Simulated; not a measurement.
## Geometry relaxation of Ti$_{5}$Co (part 2 of 4)

The same run, continued: Ti$_{5}$Co (slab, 6 atoms in the cell); DFT r2SCAN, scalar-relativistic, plane waves, PAW, spin-polarised; cutoff 500 eV, 9×9×1 k-mesh, Gaussian smearing of 0.1 eV, collinear spins. The structure derives from an entry of the Crystallography Open Database. The input holds or restrains some coordinates. It belongs to a series of runs on one base structure; here: Co put at a top Ti site.

Geometry of the input (Å; fractional positions):
```
3.2518  0.0000  0.0000
0.0000  3.2518  0.0000
0.0000  0.0000  25.5036
Ti 0.5000  0.5000  0.3333
Ti 0.0000  0.0000  0.3970
Ti 0.5000  0.5000  0.4546
Ti 0.0000  0.0000  0.5119
Ti 0.5000  0.5000  0.5722
Co 0.5000  0.5000  0.6843
```

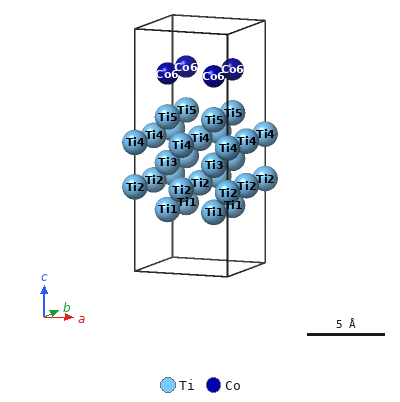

Fig. 1: The geometry at step 1 of the log (spheres-only view of the 2 × 2 repeat of the cell, with the vacuum cut short, seen slightly off an axis; atoms are numbered from 1 in the order of the input).

## What the program printed, continued
```
SCF iter   1: F=—  HF=-17655.516782 eV  |F-HF|=—  |Δ(HF+E_count)|=         —  Δρ=4.44e-2 (↑3.47e-2 ↓4.44e-2)  dr2=2.21e2  dr2_τ=2.32e-1  dr2_m=4.80e-1  M=3.224 μB ∫|m|=3.392 μB  β_m=1.00  ethr=3.10e-3  p=-0.000 e·Å  D=-4.70e-7 V/Å  ΔV_dip=0.00 eV  dr2_dipole=1.70e1  V_vac-E_F(+/−)=8.17/8.17 eV  ⟨swp⟩=9.1  Hψ=6506  notcnv=0
Mixer restart at iter 1: flushing history
efield: sawtooth ramp at fractional position 0.9888 (placed from the atoms, in the widest stretch of the axis that holds none; the zero of the levels goes with the place), width 0.0400; the density the first Hamiltonian is built on has a dipole p = -0.000 e·Å; the dipole correction subtracts the counter field D = -4.70e-7 V/Å, which shifts the + side's vacuum level by +0.00 eV against the − side's; the planar-averaged density in the ramp window peaks in size at 1.1e-6 e/Å³
preconditioner: auto → LDOS  [metal: Δε(μ)=0.004 eV  Ē_g=3.429 eV  σ=0.100 eV  W_gap=0.02  n_scr=52 (ndim 8)  ℏωp=12.2 eV  f_vac=0.504  D(μ)=13.62/eV (n_scr^D=144)]
spin=Collinear: LDOS preconditioning applied to the charge; magnetization (m = ρ↑ − ρ↓) channel mixes plain (no charge-response kernel on spin).
SCF iter   2: F=—  HF=-17649.101062 eV  |F-HF|=—  |Δ(HF+E_count)|=    6.42e0  Δρ=2.98e-2 (↑2.98e-2 ↓2.68e-2)  dr2=9.93e1  dr2_τ=5.55e-2  dr2_m=1.29e-1  M=2.978 μB ∫|m|=3.298 μB  β_m=0.99  ethr=3.10e-3  p=-0.072 e·Å  D=-4.86e-2 V/Å  ΔV_dip=1.24 eV  dr2_dipole=1.15e1  V_vac-E_F(+/−)=6.92/5.68 eV  ⟨swp⟩=4.3  Hψ=3348  notcnv=0  defer=55  κ⁻¹=1.0e0(r=1)
SCF iter   3: F=—  HF=-17647.485244 eV  |F-HF|=—  |Δ(HF+E_count)|=    1.62e0  Δρ=2.28e-2 (↑2.28e-2 ↓2.23e-2)  dr2=3.87e1  dr2_τ=7.60e-2  dr2_m=1.31e-1  M=2.645 μB ∫|m|=3.125 μB  β_m=1.00  ethr=3.10e-3  p=-0.172 e·Å  D=-1.15e-1 V/Å  ΔV_dip=2.95 eV  dr2_dipole=1.49e1  V_vac-E_F(+/−)=4.18/1.23 eV  ⟨swp⟩=6.8  Hψ=4725  notcnv=0  defer=52  κ⁻¹=2.0e-2(r=2)
SCF iter   4: F=—  HF=-17647.701329 eV  |F-HF|=—  |Δ(HF+E_count)|=   2.16e-1  Δρ=2.66e-2 (↑2.66e-2 ↓2.66e-2)  dr2=5.14e1  dr2_τ=9.25e-2  dr2_m=1.25e-1  M=2.643 μB ∫|m|=3.135 μB  β_m=1.00  ethr=3.10e-3  p=-0.193 e·Å  D=-1.30e-1 V/Å  ΔV_dip=3.31 eV  dr2_dipole=1.91e1  V_vac-E_F(+/−)=4.54/1.23 eV  ⟨swp⟩=3.1  Hψ=1909  notcnv=0  defer=46  κ⁻¹=2.6e-3(r=3)
SCF iter   5: F=—  HF=-17647.331917 eV  |F-HF|=—  |Δ(HF+E_count)|=   3.69e-1  Δρ=1.12e-2 (↑1.12e-2 ↓1.11e-2)  dr2=1.46e1  dr2_τ=4.21e-2  dr2_m=3.86e-2  M=2.568 μB ∫|m|=3.115 μB  β_m=1.00  ethr=3.10e-3  p=-0.041 e·Å  D=-2.75e-2 V/Å  ΔV_dip=0.70 eV  dr2_dipole=2.60e0  V_vac-E_F(+/−)=2.53/1.83 eV  ⟨swp⟩=5.8  Hψ=2769  notcnv=0  defer=48  κ⁻¹=1.3e-4(r=4)
SCF iter   6: F=—  HF=-17647.386578 eV  |F-HF|=—  |Δ(HF+E_count)|=   5.47e-2  Δρ=5.55e-3 (↑5.48e-3 ↓5.55e-3)  dr2=9.43e-1  dr2_τ=7.69e-3  dr2_m=6.23e-3  M=2.592 μB ∫|m|=3.162 μB  β_m=1.00  ethr=3.10e-3  p=0.046 e·Å  D=3.08e-2 V/Å  ΔV_dip=-0.79 eV  dr2_dipole=3.56e-1  V_vac-E_F(+/−)=2.73/3.52 eV  ⟨swp⟩=4.6  Hψ=2412  notcnv=0  defer=57  κ⁻¹=1.0e-4(r=5)
SCF iter   7: F=—  HF=-17647.568973 eV  |F-HF|=—  |Δ(HF+E_count)|=         —  Δρ=6.68e-3 (↑3.63e-3 ↓6.68e-3)  dr2=5.34e-1  dr2_τ=2.14e-3  dr2_m=2.89e-2  M=2.612 μB ∫|m|=3.128 μB  β_m=1.00  ethr=1.22e-3  p=-0.007 e·Å  D=-4.38e-3 V/Å  ΔV_dip=0.11 eV  dr2_dipole=3.70e-2  V_vac-E_F(+/−)=3.33/3.22 eV  ⟨swp⟩=3.0  Hψ=2013  notcnv=0  defer=57  κ⁻¹=1.0e-4(r=5)
SCF iter   8: F=—  HF=-17647.621062 eV  |F-HF|=—  |Δ(HF+E_count)|=   5.21e-2  Δρ=2.94e-3 (↑2.69e-3 ↓2.94e-3)  dr2=1.36e-1  dr2_τ=6.12e-4  dr2_m=1.45e-3  M=2.726 μB ∫|m|=3.199 μB  β_m=1.00  ethr=6.93e-4  p=-0.027 e·Å  D=-1.82e-2 V/Å  ΔV_dip=0.46 eV  dr2_dipole=1.87e-3  V_vac-E_F(+/−)=3.75/3.29 eV  ⟨swp⟩=2.8  Hψ=1927  notcnv=0  defer=53  κ⁻¹=9.4e-5(r=6)
SCF iter   9: F=—  HF=-17647.688412 eV  |F-HF|=—  |Δ(HF+E_count)|=   6.74e-2  Δρ=2.37e-3 (↑2.37e-3 ↓1.91e-3)  dr2=2.68e-1  dr2_τ=5.26e-4  dr2_m=1.51e-3  M=2.907 μB ∫|m|=3.396 μB  β_m=1.00  ethr=1.76e-4  p=-0.048 e·Å  D=-3.24e-2 V/Å  ΔV_dip=0.83 eV  dr2_dipole=9.98e-2  V_vac-E_F(+/−)=3.98/3.15 eV  ⟨swp⟩=2.8  Hψ=2257  notcnv=0  defer=47  κ⁻¹=4.0e-5(r=7)
SCF iter  10: F=—  HF=-17647.703280 eV  |F-HF|=—  |Δ(HF+E_count)|=   1.49e-2  Δρ=8.54e-4 (↑8.06e-4 ↓8.54e-4)  dr2=1.01e-2  dr2_τ=6.96e-5  dr2_m=4.77e-4  M=2.990 μB ∫|m|=3.533 μB  β_m=1.00  ethr=1.76e-4  p=-0.036 e·Å  D=-2.45e-2 V/Å  ΔV_dip=0.62 eV  dr2_dipole=2.31e-3  V_vac-E_F(+/−)=3.92/3.30 eV  ⟨swp⟩=2.0  Hψ=1753  notcnv=0  defer=40  κ⁻¹=7.6e-6(r=8)
SCF iter  11: F=—  HF=-17647.711060 eV  |F-HF|=—  |Δ(HF+E_count)|=   7.78e-3  Δρ=7.31e-4 (↑5.97e-4 ↓7.31e-4)  dr2=5.07e-3  dr2_τ=4.24e-5  dr2_m=4.38e-4  M=3.056 μB ∫|m|=3.646 μB  β_m=1.00  ethr=1.32e-5  p=-0.039 e·Å  D=-2.60e-2 V/Å  ΔV_dip=0.66 eV  dr2_dipole=6.67e-4  V_vac-E_F(+/−)=3.95/3.29 eV  ⟨swp⟩=2.3  Hψ=1914  notcnv=0  defer=39  κ⁻¹=2.4e-6(r=8)
SCF iter  12: F=—  HF=-17647.715396 eV  |F-HF|=—  |Δ(HF+E_count)|=   4.34e-3  Δρ=6.31e-4 (↑4.43e-4 ↓6.31e-4)  dr2=2.69e-3  dr2_τ=2.37e-5  dr2_m=3.35e-4  M=3.109 μB ∫|m|=3.744 μB  β_m=1.00  ethr=6.58e-6  p=-0.041 e·Å  D=-2.77e-2 V/Å  ΔV_dip=0.71 eV  dr2_dipole=1.91e-4  V_vac-E_F(+/−)=3.99/3.28 eV  ⟨swp⟩=2.1  Hψ=1857  notcnv=0  defer=40  κ⁻¹=1.6e-6(r=8)
SCF iter  13: F=—  HF=-17647.719694 eV  |F-HF|=—  |Δ(HF+E_count)|=   4.30e-3  Δρ=5.28e-4 (↑3.49e-4 ↓5.28e-4)  dr2=3.14e-3  dr2_τ=1.47e-5  dr2_m=1.74e-4  M=3.182 μB ∫|m|=3.882 μB  β_m=1.00  ethr=3.50e-6  p=-0.045 e·Å  D=-3.02e-2 V/Å  ΔV_dip=0.77 eV  dr2_dipole=8.06e-4  V_vac-E_F(+/−)=4.04/3.27 eV  ⟨swp⟩=3.7  Hψ=3117  notcnv=0  defer=43  κ⁻¹=4.4e-7(r=8)
SCF iter  14: F=—  HF=-17647.723678 eV  |F-HF|=—  |Δ(HF+E_count)|=         —  Δρ=6.10e-4 (↑4.69e-4 ↓6.10e-4)  dr2=7.61e-4  dr2_τ=2.73e-5  dr2_m=4.52e-4  M=3.238 μB ∫|m|=4.007 μB  β_m=1.00  ethr=3.50e-6  p=-0.046 e·Å  D=-3.06e-2 V/Å  ΔV_dip=0.78 eV  dr2_dipole=7.11e-5  V_vac-E_F(+/−)=4.05/3.27 eV  ⟨swp⟩=2.0  Hψ=1915  notcnv=0  defer=43  κ⁻¹=4.4e-7(r=8)
SCF iter  15: F=—  HF=-17647.725193 eV  |F-HF|=—  |Δ(HF+E_count)|=   1.51e-3  Δρ=5.08e-4 (↑3.78e-4 ↓5.08e-4)  dr2=7.24e-4  dr2_τ=1.66e-5  dr2_m=2.58e-4  M=3.261 μB ∫|m|=4.102 μB  β_m=1.00  ethr=9.89e-7  p=-0.047 e·Å  D=-3.13e-2 V/Å  ΔV_dip=0.80 eV  dr2_dipole=3.86e-5  V_vac-E_F(+/−)=4.06/3.27 eV  ⟨swp⟩=2.8  Hψ=2685  notcnv=0  defer=43  κ⁻¹=8.2e-7(r=8)
SCF iter  16: F=—  HF=-17647.726174 eV  |F-HF|=—  |Δ(HF+E_count)|=   9.81e-4  Δρ=4.70e-4 (↑3.53e-4 ↓4.70e-4)  dr2=5.22e-4  dr2_τ=1.45e-5  dr2_m=2.33e-4  M=3.232 μB ∫|m|=4.147 μB  β_m=1.00  ethr=9.40e-7  p=-0.046 e·Å  D=-3.08e-2 V/Å  ΔV_dip=0.79 eV  dr2_dipole=3.17e-6  V_vac-E_F(+/−)=4.06/3.27 eV  ⟨swp⟩=3.1  Hψ=2899  notcnv=0  defer=43  κ⁻¹=2.0e-5(r=8)
SCF iter  17: F=—  HF=-17647.728080 eV  |F-HF|=—  |Δ(HF+E_count)|=   1.91e-3  Δρ=4.45e-4 (↑4.45e-4 ↓4.36e-4)  dr2=7.18e-4  dr2_τ=2.00e-5  dr2_m=3.37e-4  M=3.194 μB ∫|m|=4.257 μB  β_m=1.00  ethr=6.78e-7  p=-0.046 e·Å  D=-3.11e-2 V/Å  ΔV_dip=0.79 eV  dr2_dipole=4.92e-5  V_vac-E_F(+/−)=4.07/3.28 eV  ⟨swp⟩=3.1  Hψ=2924  notcnv=0  defer=43  κ⁻¹=2.7e-5(r=8)
SCF iter  18: F=—  HF=-17647.728249 eV  |F-HF|=—  |Δ(HF+E_count)|=   1.69e-4  Δρ=4.61e-4 (↑4.61e-4 ↓4.38e-4)  dr2=8.00e-4  dr2_τ=2.14e-5  dr2_m=3.60e-4  M=3.193 μB ∫|m|=4.269 μB  β_m=1.00  ethr=6.78e-7  p=-0.046 e·Å  D=-3.11e-2 V/Å  ΔV_dip=0.79 eV  dr2_dipole=7.75e-5  V_vac-E_F(+/−)=4.07/3.28 eV  ⟨swp⟩=1.6  Hψ=1510  notcnv=0  defer=43  κ⁻¹=9.2e-7(r=8)
SCF iter  19: F=—  HF=-17647.727825 eV  |F-HF|=—  |Δ(HF+E_count)|=   4.24e-4  Δρ=4.29e-4 (↑4.29e-4 ↓4.23e-4)  dr2=6.57e-4  dr2_τ=1.96e-5  dr2_m=3.19e-4  M=3.240 μB ∫|m|=4.273 μB  β_m=1.00  ethr=6.78e-7  p=-0.046 e·Å  D=-3.10e-2 V/Å  ΔV_dip=0.79 eV  dr2_dipole=7.77e-5  V_vac-E_F(+/−)=4.07/3.28 eV  ⟨swp⟩=2.0  Hψ=1871  notcnv=0  defer=43  κ⁻¹=6.9e-5(r=8)
SCF iter  20: F=—  HF=-17647.727079 eV  |F-HF|=—  |Δ(HF+E_count)|=   7.45e-4  Δρ=4.13e-4 (↑3.66e-4 ↓4.13e-4)  dr2=5.78e-4  dr2_τ=1.52e-5  dr2_m=2.36e-4  M=3.285 μB ∫|m|=4.243 μB  β_m=1.00  ethr=6.78e-7  p=-0.046 e·Å  D=-3.08e-2 V/Å  ΔV_dip=0.79 eV  dr2_dipole=7.70e-5  V_vac-E_F(+/−)=4.07/3.28 eV  ⟨swp⟩=2.3  Hψ=1943  notcnv=0  defer=43  κ⁻¹=1.9e-4(r=8)
SCF iter  21: F=—  HF=-17647.726655 eV  |F-HF|=—  |Δ(HF+E_count)|=   4.24e-4  Δρ=3.79e-4 (↑3.59e-4 ↓3.79e-4)  dr2=6.99e-4  dr2_τ=1.40e-5  dr2_m=2.09e-4  M=3.345 μB ∫|m|=4.235 μB  β_m=1.00  ethr=6.78e-7  p=-0.047 e·Å  D=-3.13e-2 V/Å  ΔV_dip=0.80 eV  dr2_dipole=1.33e-4  V_vac-E_F(+/−)=4.07/3.27 eV  ⟨swp⟩=2.5  Hψ=2233  notcnv=0  defer=43  κ⁻¹=3.4e-4(r=8)
SCF iter  22: F=—  HF=-17647.725451 eV  |F-HF|=—  |Δ(HF+E_count)|=   1.20e-3  Δρ=3.30e-4 (↑2.71e-4 ↓3.30e-4)  dr2=7.18e-4  dr2_τ=6.40e-6  dr2_m=8.61e-5  M=3.452 μB ∫|m|=4.148 μB  β_m=1.00  ethr=6.78e-7  p=-0.048 e·Å  D=-3.22e-2 V/Å  ΔV_dip=0.82 eV  dr2_dipole=3.35e-5  V_vac-E_F(+/−)=4.08/3.26 eV  ⟨swp⟩=3.3  Hψ=2926  notcnv=0  defer=43  κ⁻¹=1.3e-3(r=7)
SCF iter  23: F=—  HF=-17647.726905 eV  |F-HF|=—  |Δ(HF+E_count)|=   1.45e-3  Δρ=4.34e-4 (↑3.99e-4 ↓4.34e-4)  dr2=5.07e-4  dr2_τ=2.08e-5  dr2_m=2.80e-4  M=3.241 μB ∫|m|=4.208 μB  β_m=1.00  ethr=6.78e-7  p=-0.047 e·Å  D=-3.14e-2 V/Å  ΔV_dip=0.80 eV  dr2_dipole=1.97e-5  V_vac-E_F(+/−)=4.07/3.27 eV  ⟨swp⟩=3.4  Hψ=2904  notcnv=0  defer=43  κ⁻¹=1.4e-3(r=7)
SCF iter  24: F=—  HF=-17647.730057 eV  |F-HF|=—  |Δ(HF+E_count)|=   3.15e-3  Δρ=6.58e-4 (↑6.58e-4 ↓6.07e-4)  dr2=1.81e-3  dr2_τ=4.58e-5  dr2_m=7.65e-4  M=3.027 μB ∫|m|=4.327 μB  β_m=1.00  ethr=6.58e-7  p=-0.046 e·Å  D=-3.09e-2 V/Å  ΔV_dip=0.79 eV  dr2_dipole=1.96e-4  V_vac-E_F(+/−)=4.07/3.28 eV  ⟨swp⟩=3.5  Hψ=2960  notcnv=0  defer=43  κ⁻¹=1.6e-3(r=7)
SCF iter  25: F=—  HF=-17647.738649 eV  |F-HF|=—  |Δ(HF+E_count)|=   8.59e-3  Δρ=1.05e-3 (↑1.05e-3 ↓6.65e-4)  dr2=1.04e-2  dr2_τ=1.13e-4  dr2_m=1.43e-3  M=2.706 μB ∫|m|=4.717 μB  β_m=1.00  ethr=6.58e-7  p=-0.046 e·Å  D=-3.10e-2 V/Å  ΔV_dip=0.79 eV  dr2_dipole=2.73e-4  V_vac-E_F(+/−)=4.09/3.30 eV  ⟨swp⟩=4.4  Hψ=3594  notcnv=0  defer=45  κ⁻¹=1.5e-3(r=7)
SCF iter  26: F=—  HF=-17647.735026 eV  |F-HF|=—  |Δ(HF+E_count)|=   3.62e-3  Δρ=1.24e-3 (↑1.24e-3 ↓1.11e-3)  dr2=1.50e-2  dr2_τ=2.60e-4  dr2_m=2.58e-3  M=2.522 μB ∫|m|=5.079 μB  β_m=1.00  ethr=6.58e-7  p=-0.049 e·Å  D=-3.31e-2 V/Å  ΔV_dip=0.84 eV  dr2_dipole=6.99e-3  V_vac-E_F(+/−)=4.16/3.31 eV  ⟨swp⟩=4.1  Hψ=3500  notcnv=0  defer=47
Mixer restart at iter 26: flushing history
SCF iter  27: F=—  HF=-17647.740705 eV  |F-HF|=—  |Δ(HF+E_count)|=   5.68e-3  Δρ=5.89e-4 (↑5.89e-4 ↓5.42e-4)  dr2=6.02e-3  dr2_τ=3.39e-5  dr2_m=4.60e-4  M=2.587 μB ∫|m|=5.089 μB  β_m=1.00  ethr=6.58e-7  p=-0.048 e·Å  D=-3.22e-2 V/Å  ΔV_dip=0.82 eV  dr2_dipole=3.79e-3  V_vac-E_F(+/−)=4.14/3.32 eV  ⟨swp⟩=3.1  Hψ=3057  notcnv=0  defer=47  κ⁻¹=1.0e0(r=1)
SCF iter  28: F=—  HF=-17647.742731 eV  |F-HF|=—  |Δ(HF+E_count)|=   2.03e-3  Δρ=2.68e-4 (↑2.19e-4 ↓2.68e-4)  dr2=1.00e-3  dr2_τ=5.52e-6  dr2_m=6.01e-5  M=2.658 μB ∫|m|=5.106 μB  β_m=1.00  ethr=6.58e-7  p=-0.046 e·Å  D=-3.06e-2 V/Å  ΔV_dip=0.78 eV  dr2_dipole=5.23e-4  V_vac-E_F(+/−)=4.11/3.33 eV  ⟨swp⟩=3.0  Hψ=2798  notcnv=0  defer=47  κ⁻¹=1.3e-1(r=2)
SCF iter  29: F=—  HF=-17647.743140 eV  |F-HF|=—  |Δ(HF+E_count)|=   4.09e-4  Δρ=1.58e-4 (↑1.55e-4 ↓1.58e-4)  dr2=2.98e-4  dr2_τ=2.38e-6  dr2_m=3.61e-5  M=2.681 μB ∫|m|=5.115 μB  β_m=1.00  ethr=6.58e-7  p=-0.044 e·Å  D=-2.96e-2 V/Å  ΔV_dip=0.75 eV  dr2_dipole=1.61e-4  V_vac-E_F(+/−)=4.10/3.35 eV  ⟨swp⟩=2.2  Hψ=2457  notcnv=0  defer=47  κ⁻¹=2.1e-2(r=3)
SCF iter  30: F=—  HF=-17647.743250 eV  |F-HF|=—  |Δ(HF+E_count)|=   1.09e-4  Δρ=1.05e-4 (↑1.03e-4 ↓1.05e-4)  dr2=9.16e-5  dr2_τ=1.18e-6  dr2_m=1.52e-5  M=2.690 μB ∫|m|=5.121 μB  β_m=1.00  ethr=3.87e-7  p=-0.043 e·Å  D=-2.85e-2 V/Å  ΔV_dip=0.73 eV  dr2_dipole=1.50e-5  V_vac-E_F(+/−)=4.09/3.36 eV  ⟨swp⟩=2.6  Hψ=2454  notcnv=0  defer=47  κ⁻¹=5.5e-3(r=4)
SCF iter  31: F=—  HF=-17647.743296 eV  |F-HF|=—  |Δ(HF+E_count)|=   4.58e-5  Δρ=6.99e-5 (↑6.92e-5 ↓6.99e-5)  dr2=4.42e-5  dr2_τ=4.30e-7  dr2_m=6.02e-6  M=2.681 μB ∫|m|=5.121 μB  β_m=1.00  ethr=1.19e-7  p=-0.042 e·Å  D=-2.80e-2 V/Å  ΔV_dip=0.71 eV  dr2_dipole=1.53e-6  V_vac-E_F(+/−)=4.09/3.37 eV  ⟨swp⟩=3.4  Hψ=2590  notcnv=0  defer=47  κ⁻¹=1.2e-3(r=5)
SCF iter  32: F=—  HF=-17647.743344 eV  |F-HF|=—  |Δ(HF+E_count)|=   4.88e-5  Δρ=3.79e-5 (↑3.77e-5 ↓3.79e-5)  dr2=2.19e-5  dr2_τ=1.10e-7  dr2_m=1.11e-6  M=2.670 μB ∫|m|=5.118 μB  β_m=1.00  ethr=5.74e-8  p=-0.041 e·Å  D=-2.77e-2 V/Å  ΔV_dip=0.71 eV  dr2_dipole=1.80e-6  V_vac-E_F(+/−)=4.09/3.38 eV  ⟨swp⟩=2.6  Hψ=2481  notcnv=0  defer=47  κ⁻¹=2.0e-4(r=6)
SCF iter  33: F=—  HF=-17647.743372 eV  |F-HF|=—  |Δ(HF+E_count)|=   2.79e-5  Δρ=2.23e-5 (↑1.84e-5 ↓2.23e-5)  dr2=3.30e-6  dr2_τ=3.35e-8  dr2_m=4.36e-7  M=2.662 μB ∫|m|=5.118 μB  β_m=1.00  ethr=2.84e-8  p=-0.041 e·Å  D=-2.73e-2 V/Å  ΔV_dip=0.70 eV  dr2_dipole=5.35e-8  V_vac-E_F(+/−)=4.09/3.39 eV  ⟨swp⟩=3.1  Hψ=2800  notcnv=0  defer=47  κ⁻¹=3.3e-5(r=7)
SCF iter  34: F=—  HF=-17647.743372 eV  |F-HF|=—  |Δ(HF+E_count)|=   5.68e-8  Δρ=8.58e-5 (↑1.54e-5 ↓8.58e-5)  dr2=7.29e-5  dr2_τ=1.21e-7  dr2_m=4.47e-6  M=2.662 μB ∫|m|=5.117 μB  β_m=1.00  ethr=4.28e-9  p=-0.040 e·Å  D=-2.72e-2 V/Å  ΔV_dip=0.69 eV  dr2_dipole=2.76e-5  V_vac-E_F(+/−)=4.08/3.39 eV  ⟨swp⟩=3.5  Hψ=2958  notcnv=0  defer=47  κ⁻¹=1.2e-5(r=8)
SCF iter  35: F=—  HF=-17647.743378 eV  |F-HF|=—  |Δ(HF+E_count)|=   5.98e-6  Δρ=5.58e-5 (↑1.01e-5 ↓5.58e-5)  dr2=3.44e-5  dr2_τ=5.59e-8  dr2_m=1.91e-6  M=2.662 μB ∫|m|=5.119 μB  β_m=1.00  ethr=4.28e-9  p=-0.040 e·Å  D=-2.70e-2 V/Å  ΔV_dip=0.69 eV  dr2_dipole=1.42e-5  V_vac-E_F(+/−)=4.08/3.39 eV  ⟨swp⟩=2.7  Hψ=2487  notcnv=0  defer=47  κ⁻¹=5.5e-6(r=8)
SCF iter  36: F=-17647.743376 eV  HF=-17647.743379 eV  |F-HF|=3.31e-6  |Δ(HF+E_count)|=   1.05e-6  Δρ=1.46e-5 (↑6.14e-6 ↓1.46e-5)  dr2=2.95e-6  dr2_τ=5.94e-9  dr2_m=1.52e-7  M=2.663 μB ∫|m|=5.119 μB  ethr=4.28e-9  p=-0.040 e·Å  D=-2.70e-2 V/Å  ΔV_dip=0.69 eV  dr2_dipole=1.46e-6  V_vac-E_F(+/−)=4.08/3.39 eV  ⟨swp⟩=28.5  Hψ=13418  notcnv=0
at 4 of the mixer's solves, the last at iteration 25, it left a direction of its history that read negative out of its fit and stepped the other way along it
SCF 1 converged in 36 iterations: F = -17647.743376 eV  dr2 = 2.95e-6
  Residual-converged pass: ⟨swp⟩=1.1  Hψ=1562  notcnv=0  max |occ|·‖R‖ = 7.0e-9 eV (tolerance 1.0e-8 eV)  dr2=2.95e-6  dr2_τ=5.94e-9  dr2_m=1.52e-7  dr2_onsite=4.71e-7  max |Δocc| = 1.3e-10
  greatest PAW one-centre occupation: 1.006 electrons in one spin orbital (limit 2), on the Co atom at site 5 (counted from 0), in its partial waves of l = 1
relax step   1: F+E_penalty+E_count = -17647.74337609 eV  Δ(F+E_penalty+E_count) = +0.000e0 eV  max|allowed force component| = 1.252e0 eV/Å  Δτ_max = 0.0000 Å  (36 SCF iters, dr2 threshold 2.25e-5 eV, accepted)
Initial density: handed on by an earlier stage of this run
Starting moments: Σ|m| = 3 μB on 1 of 6 sites; this step starts from the density that it was given
Initial wavefunctions: those handed on with the density
iter 1 solved again at ethr=2.36e-3 eV; its pass at ethr=3.10e-3 eV (dr2=1.82e0 eV) is discarded
```

The r2SCAN relaxation behind this (6 atoms in its input) took 9 min of wall time on 2 threads of Intel Xeon 6975P-C (Granite Rapids), with a peak memory of 1.6 GiB. Launch command: `dft run input.yaml --threads 2 --pin off --max-ram 5120MiB --backend cpu --events-out ev --progress --plain --runs-dir out`. The host was shared, so the time is rough. The program was a development build.
